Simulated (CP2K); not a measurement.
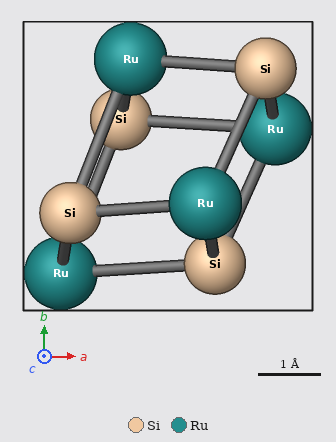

**Figure 1.** The input geometry (ball-and-stick view of the cell of the calculation, along the c axis). An atom can appear more than once, as a periodic image.

# RuSi: single-point calculation

The run: single-point calculation of RuSi (P2₁3, 8 atoms in the cell). Method and program: DFT, PBE, Gaussian and plane waves, basis DZVP-MOLOPT-SR-GTH, GTH potentials (CP2K 2026.2).

The structure derives from a Materials Project entry. The geometry comes from this level: r2SCAN.

Input file:
```
&GLOBAL
 PROJECT run
 RUN_TYPE ENERGY_FORCE
 PRINT_LEVEL LOW
&END GLOBAL
&FORCE_EVAL
 METHOD QS
 STRESS_TENSOR ANALYTICAL
 &DFT
  BASIS_SET_FILE_NAME BASIS_MOLOPT
  POTENTIAL_FILE_NAME GTH_POTENTIALS
  &QS
   EXTRAPOLATION USE_GUESS
  &END QS
  &MGRID
   CUTOFF 350
   REL_CUTOFF 50
  &END MGRID
  &XC
   &XC_FUNCTIONAL PBE
   &END XC_FUNCTIONAL
  &END XC
  &KPOINTS
   SCHEME MONKHORST-PACK 5 5 5
   SYMMETRY F
   FULL_GRID F
  &END KPOINTS
  &SCF
   ADDED_MOS 14
   EPS_SCF 1e-6
   MAX_SCF 80
   &DIAGONALIZATION
   &END DIAGONALIZATION
   &MIXING
    METHOD BROYDEN_MIXING
    ALPHA 0.3
   &END MIXING
   &SMEAR
    METHOD FERMI_DIRAC
    ELECTRONIC_TEMPERATURE [K] 232
   &END SMEAR
   &PRINT
    &ITERATION_INFO
    &END ITERATION_INFO
   &END PRINT
  &END SCF
  &PRINT
   &BAND_STRUCTURE
    FILE_NAME bands.bs
    ADDED_MOS 6
    &KPOINT_SET
     UNITS B_VECTOR
     SPECIAL_POINT 0.00000000 0.00000000 0.00000000
     NPOINTS 0
    &END KPOINT_SET
    &KPOINT_SET
     UNITS B_VECTOR
     SPECIAL_POINT 0.00000000 0.50000000 0.00000000
     NPOINTS 0
    &END KPOINT_SET
    &KPOINT_SET
     UNITS B_VECTOR
     SPECIAL_POINT 0.50000000 0.50000000 0.00000000
     NPOINTS 0
    &END KPOINT_SET
    &KPOINT_SET
     UNITS B_VECTOR
     SPECIAL_POINT 0.50000000 0.50000000 0.50000000
     NPOINTS 0
    &END KPOINT_SET
    &KPOINT_SET
     UNITS B_VECTOR
     SPECIAL_POINT 0.50000000 0.00000000 0.00000000
     NPOINTS 0
    &END KPOINT_SET
    &KPOINT_SET
     UNITS B_VECTOR
     SPECIAL_POINT 0.00000000 0.00000000 0.21875000
     NPOINTS 0
    &END KPOINT_SET
    &KPOINT_SET
     UNITS B_VECTOR
     SPECIAL_POINT 0.00000000 0.23177100 0.29687500
     NPOINTS 0
    &END KPOINT_SET
    &KPOINT_SET
     UNITS B_VECTOR
     SPECIAL_POINT 0.00000000 0.16666667 0.33333333
     NPOINTS 0
    &END KPOINT_SET
    &KPOINT_SET
     UNITS B_VECTOR
     SPECIAL_POINT 0.25000000 0.00000000 0.00000000
     NPOINTS 0
    &END KPOINT_SET
    &KPOINT_SET
     UNITS B_VECTOR
     SPECIAL_POINT 0.00000000 0.25000000 0.00000000
     NPOINTS 0
    &END KPOINT_SET
    &KPOINT_SET
     UNITS B_VECTOR
     SPECIAL_POINT 0.00000000 0.00000000 0.25000000
     NPOINTS 0
    &END KPOINT_SET
    &KPOINT_SET
     UNITS B_VECTOR
     SPECIAL_POINT 0.25000000 0.25000000 0.00000000
     NPOINTS 0
    &END KPOINT_SET
    &KPOINT_SET
     UNITS B_VECTOR
     SPECIAL_POINT 0.25000000 0.00000000 0.25000000
     NPOINTS 0
    &END KPOINT_SET
    &KPOINT_SET
     UNITS B_VECTOR
     SPECIAL_POINT 0.00000000 0.25000000 0.25000000
     NPOINTS 0
    &END KPOINT_SET
    &KPOINT_SET
     UNITS B_VECTOR
     SPECIAL_POINT 0.25000000 0.25000000 0.25000000
     NPOINTS 0
    &END KPOINT_SET
   &END BAND_STRUCTURE
  &END PRINT
 &END DFT
 &SUBSYS
  &CELL
   A 4.70482359 0.00000000 0.00000000
   B 0.00000000 4.70482359 0.00000000
   C 0.00000000 0.00000000 4.70482359
  &END CELL
  &COORD
   SCALED
   Si 0.16242402 0.33757598 0.66242402
   Si 0.33757598 0.66242402 0.16242402
   Si 0.66242402 0.16242402 0.33757598
   Si 0.83757598 0.83757598 0.83757598
   Ru 0.87059904 0.62940096 0.37059904
   Ru 0.62940096 0.37059904 0.87059904
   Ru 0.37059904 0.87059904 0.62940096
   Ru 0.12940096 0.12940096 0.12940096
  &END COORD
  &KIND Si
   BASIS_SET DZVP-MOLOPT-SR-GTH
   POTENTIAL GTH-PBE
  &END KIND
  &KIND Ru
   BASIS_SET DZVP-MOLOPT-SR-GTH
   POTENTIAL GTH-PBE
  &END KIND
 &END SUBSYS
 &PRINT
  &STRESS_TENSOR
  &END STRESS_TENSOR
  &FORCES
  &END FORCES
 &END PRINT
&END FORCE_EVAL
```

Hardware: 2 threads of Arm Neoverse N1, 24 GiB of memory available, shared host.

Run as:
```bash
cp2k.psmp -i run.inp
```

Output:
```
ipmf2w

 CP2K| version string:                                       CP2K version 2026.2
 CP2K|            -lib tblite libvori libbqb
 CP2K| Input file name                                                   run.inp

 GLOBAL| Force Environment number                                              1
 GLOBAL| Cholesky decomposition library                                ScaLAPACK
 GLOBAL| Direct generalized diagonalization requested                          F
 GLOBAL| Matrix multiplication library                                 ScaLAPACK

 GENERATE|  Preliminary Number of Bonds generated:                             0
 GENERATE|  Achieved consistency in connectivity generation.

 *******************************************************************************
 *******************************************************************************
 **                                                                           **
 **     #####                         ##              ##                      **
 **    ##   ##            ##          ##              ##                      **
 **   ##     ##                       ##            ######                    **
 **   ##     ##  ##   ##  ##   #####  ##  ##   ####   ##    #####    #####    **
 **   ##     ##  ##   ##  ##  ##      ## ##   ##      ##   ##   ##  ##   ##   **
 **   ##  ## ##  ##   ##  ##  ##      ####     ###    ##   ######   ######    **
 **    ##  ###   ##   ##  ##  ##      ## ##      ##   ##   ##       ##        **
 **     #######   #####   ##   #####  ##  ##  ####    ##    #####   ##        **
 **           ##                                                    ##        **
 **                                                                           **
 **                                                ... make the atoms dance   **
 **                                                                           **
 **                      J. Chem. Phys. 152, 194103 (2020)                    **
 **                                                                           **
 *******************************************************************************

 TOTAL NUMBERS AND MAXIMUM NUMBERS

  Total number of            - Atomic kinds:                                   2
                             - Atoms:                                          8
                             - Shell sets:                                     8
                             - Shells:                                        52
                             - Primitive Cartesian functions:                 44
                             - Cartesian basis functions:                    180
                             - Spherical basis functions:                    156

  Maximum angular momentum of- Orbital basis functions:                        3
                             - Local part of the GTH pseudopotential:          2
                             - Non-local part of the GTH pseudopotential:      4

 SCF PARAMETERS         Density guess:                                    ATOMIC
                        --------------------------------------------------------
                        max_scf:                                              80
                        max_scf_history:                                       0
                        max_diis:                                              4
                        --------------------------------------------------------
                        eps_scf:                                        1.00E-06
                        eps_scf_history:                                0.00E+00
                        eps_diis:                                       1.00E-01
                        eps_eigval:                                     1.00E-05
                        --------------------------------------------------------
                        level_shift [a.u.]:                             0.000000
                        added MOs                                        14    0
                        --------------------------------------------------------
                        Mixing method:                            BROYDEN_MIXING
                                                charge density mixing in g-space
                        --------------------------------------------------------
                        Smear method:                                FERMI_DIRAC
                        Electronic temperature [K]:                        232.0
                        Electronic temperature [a.u.]:                  7.35E-04
                        Accuracy threshold:                             1.00E-10
                        --------------------------------------------------------
                        No outer SCF

 Extrapolation method: initial_guess

 Number of electrons:                                                         80
 Number of occupied orbitals:                                                 40
 Number of molecular orbitals:                                                54

 Number of orbital functions:                                                156
 Number of independent orbital functions:                                    156

 SCF WAVEFUNCTION OPTIMIZATION

  ------------------------------------------------------------------------------
     1 NoMix/Diag. 0.30E+00    4.6     1.12299954      -397.3451945408 -3.97E+02
     2 Broy./Diag. 0.30E+00    5.8     0.08906108      -400.6218686455 -3.28E+00
     3 Broy./Diag. 0.30E+00    5.9     0.02316160      -395.7305338080  4.89E+00
     4 Broy./Diag. 0.30E+00    5.9     0.03289473      -394.9650874041  7.65E-01
     5 Broy./Diag. 0.30E+00    5.9     0.00311466      -394.7196279886  2.45E-01
     6 Broy./Diag. 0.30E+00    6.0     0.00090182      -394.7713000170 -5.17E-02
     7 Broy./Diag. 0.30E+00    5.9     0.00030424      -394.7670229168  4.28E-03
     8 Broy./Diag. 0.30E+00    5.9     0.00013805      -394.7730793837 -6.06E-03
     9 Broy./Diag. 0.30E+00    5.9     0.00007248      -394.7744369843 -1.36E-03
    10 Broy./Diag. 0.30E+00    5.9     0.00003433      -394.7742550107  1.82E-04
    11 Broy./Diag. 0.30E+00    5.9     0.00000180      -394.7741592318  9.58E-05
    12 Broy./Diag. 0.30E+00    5.9     0.00000231      -394.7740397614  1.19E-04
    13 Broy./Diag. 0.30E+00    5.9     0.00000051      -394.7740091290  3.06E-05

  *** SCF run converged in    13 steps ***

  Electronic density on regular grids:        -79.9999999958        0.0000000042
  Core density on regular grids:               79.9999999941       -0.0000000059
  Total charge density on r-space grids:       -0.0000000017
  Total charge density g-space grids:          -0.0000000017

  Overlap energy of the core charge distribution:               0.00000000003814
  Self energy of the core charge distribution:               -712.81119477407856
  Core Hamiltonian energy:                                    166.52792053228939
  Hartree energy:                                             197.34107727467904
  Exchange-correlation energy:                                -45.83180978461779
  Electronic entropic energy:                                  -0.00000237728842
  Fermi energy:                                                 0.54933073992367

  Total energy:                                              -394.77400912896934
  Total energy (extrapolated to T->0):                       -394.77400794032513

 KPOINTS| Band Structure Calculation
 KPOINTS| Number of k-point sets                                              15
 KPOINTS| Number of added MOs/bands                                            6
 KPOINTS| Number of k-points in set    1                                       1
 KPOINTS| In units of b-vector [2pi/Bohr]
 KPOINTS| Special point     1 not specifi     0.000000     0.000000     0.000000
 KPOINTS| Time for k-point line                                            0.034
 KPOINTS| Number of k-points in set    2                                       1
 KPOINTS| In units of b-vector [2pi/Bohr]
 KPOINTS| Special point     1 not specifi     0.000000     0.500000     0.000000
 KPOINTS| Time for k-point line                                            0.034
 KPOINTS| Number of k-points in set    3                                       1
 KPOINTS| In units of b-vector [2pi/Bohr]
 KPOINTS| Special point     1 not specifi     0.500000     0.500000     0.000000
 KPOINTS| Time for k-point line                                            0.034
 KPOINTS| Number of k-points in set    4                                       1
 KPOINTS| In units of b-vector [2pi/Bohr]
 KPOINTS| Special point     1 not specifi     0.500000     0.500000     0.500000
 KPOINTS| Time for k-point line                                            0.035
 KPOINTS| Number of k-points in set    5                                       1
 KPOINTS| In units of b-vector [2pi/Bohr]
 KPOINTS| Special point     1 not specifi     0.500000     0.000000     0.000000
 KPOINTS| Time for k-point line                                            0.034
 KPOINTS| Number of k-points in set    6                                       1
 KPOINTS| In units of b-vector [2pi/Bohr]
 KPOINTS| Special point     1 not specifi     0.000000     0.000000     0.218750
 KPOINTS| Time for k-point line                                            0.034
 KPOINTS| Number of k-points in set    7                                       1
 KPOINTS| In units of b-vector [2pi/Bohr]
 KPOINTS| Special point     1 not specifi     0.000000     0.231771     0.296875
 KPOINTS| Time for k-point line                                            0.034
 KPOINTS| Number of k-points in set    8                                       1
 KPOINTS| In units of b-vector [2pi/Bohr]
 KPOINTS| Special point     1 not specifi     0.000000     0.166667     0.333333
 KPOINTS| Time for k-point line                                            0.035
 KPOINTS| Number of k-points in set    9                                       1
 KPOINTS| In units of b-vector [2pi/Bohr]
 KPOINTS| Special point     1 not specifi     0.250000     0.000000     0.000000
 KPOINTS| Time for k-point line                                            0.034
 KPOINTS| Number of k-points in set   10                                       1
 KPOINTS| In units of b-vector [2pi/Bohr]
 KPOINTS| Special point     1 not specifi     0.000000     0.250000     0.000000
 KPOINTS| Time for k-point line                                            0.034
 KPOINTS| Number of k-points in set   11                                       1
 KPOINTS| In units of b-vector [2pi/Bohr]
 KPOINTS| Special point     1 not specifi     0.000000     0.000000     0.250000
 KPOINTS| Time for k-point line                                            0.034
 KPOINTS| Number of k-points in set   12                                       1
 KPOINTS| In units of b-vector [2pi/Bohr]
 KPOINTS| Special point     1 not specifi     0.250000     0.250000     0.000000
 KPOINTS| Time for k-point line                                            0.034
 KPOINTS| Number of k-points in set   13                                       1
 KPOINTS| In units of b-vector [2pi/Bohr]
 KPOINTS| Special point     1 not specifi     0.250000     0.000000     0.250000
 KPOINTS| Time for k-point line                                            0.035
 KPOINTS| Number of k-points in set   14                                       1
 KPOINTS| In units of b-vector [2pi/Bohr]
 KPOINTS| Special point     1 not specifi     0.000000     0.250000     0.250000
 KPOINTS| Time for k-point line                                            0.034
 KPOINTS| Number of k-points in set   15                                       1
 KPOINTS| In units of b-vector [2pi/Bohr]
 KPOINTS| Special point     1 not specifi     0.250000     0.250000     0.250000
 KPOINTS| Time for k-point line                                            0.035

 ENERGY| Total FORCE_EVAL ( QS ) energy [hartree]           -394.773995193050496

 FORCES| Atomic forces [hartree/bohr]
 FORCES|   Atom     x               y               z               |f|
 FORCES|      1 -2.28536047E-04  2.28447594E-04 -2.28463597E-04   3.95743153E-04
 FORCES|      2  2.28544975E-04 -2.28485356E-04 -2.28575936E-04   3.95834968E-04
 FORCES|      3 -2.28516775E-04 -2.28638629E-04  2.28469713E-04   3.95845865E-04
 FORCES|      4  2.28399084E-04  2.28529275E-04  2.28624030E-04   3.95803889E-04
 FORCES|      5 -1.17584781E-03  1.17580002E-03 -1.17591802E-03   2.03664110E-03
 FORCES|      6  1.17604424E-03 -1.17584303E-03 -1.17585901E-03   2.03674527E-03
 FORCES|      7 -1.17591619E-03 -1.17582965E-03  1.17590135E-03   2.03668806E-03
 FORCES|      8  1.17582845E-03  1.17601967E-03  1.17582141E-03   2.03670096E-03
 FORCES| Sum    -7.66434650E-11 -1.10052179E-10 -6.49233835E-11
 FORCES| Total atomic force                                       1.48999156E-10

 STRESS| Analytical stress tensor [bar]
 STRESS|                        x                   y                   z
 STRESS|      x        5.71715169626E+04  -2.14116616402E-01  -1.57831344783E-01
 STRESS|      y       -2.14116616402E-01   5.71710974045E+04   1.11358894800E-01
 STRESS|      z       -1.57831344783E-01   1.11358894800E-01   5.71715484811E+04
 STRESS| 1/3 Trace                                             5.71713876161E+04
 STRESS| Determinant                                           1.86868543025E+14

 STRESS| Eigenvectors and eigenvalues of the analytical stress tensor [bar]
 STRESS|                        1                   2                   3
 STRESS| Eigenvalues   5.71710038786E+04   5.71713894006E+04   5.71717695690E+04
 STRESS|      x           0.361301277670      0.633675311756      0.684044578975
 STRESS|      y           0.928552213688     -0.177508593091     -0.326008413746
 STRESS|      z          -0.085159692390      0.752958364487     -0.652534694972
```

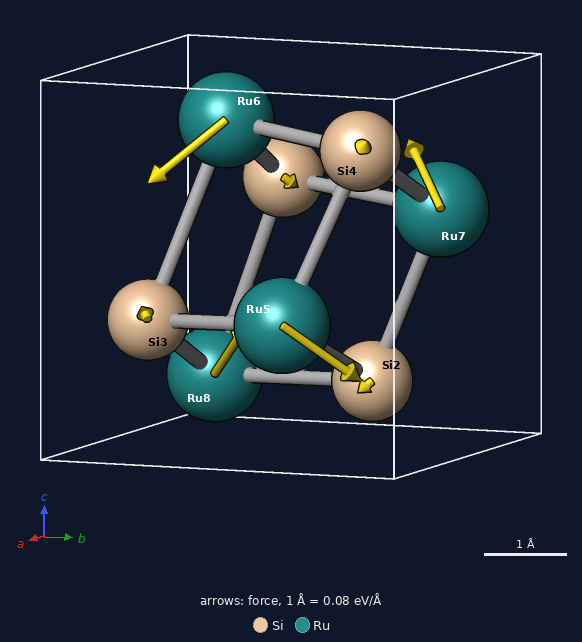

**Figure 2.** Forces on the atoms as yellow arrows (ball-and-stick view of the cell of the calculation, seen slightly off an axis; atoms are numbered from 1 in the order of the input). The largest act on all 4 Ru atoms (0.10 eV/Å). The geometry is not a stationary point of this energy.

Key numbers:

```csv
quantity,value
outcome,converged
space group (tolerance 0.01 Å),P2₁3 (198)
electrons treated,80
free energy,−10742.3476 eV
band gap,0.23 eV
pressure,5.72 GPa
largest force (length of the vector),0.105 eV/Å
wall time,93 s (CPU time 2.6 min)
peak memory,0.54 GiB
```

The cell is under a pressure of 5.7 GPa at this level, so it is not at its equilibrium volume.
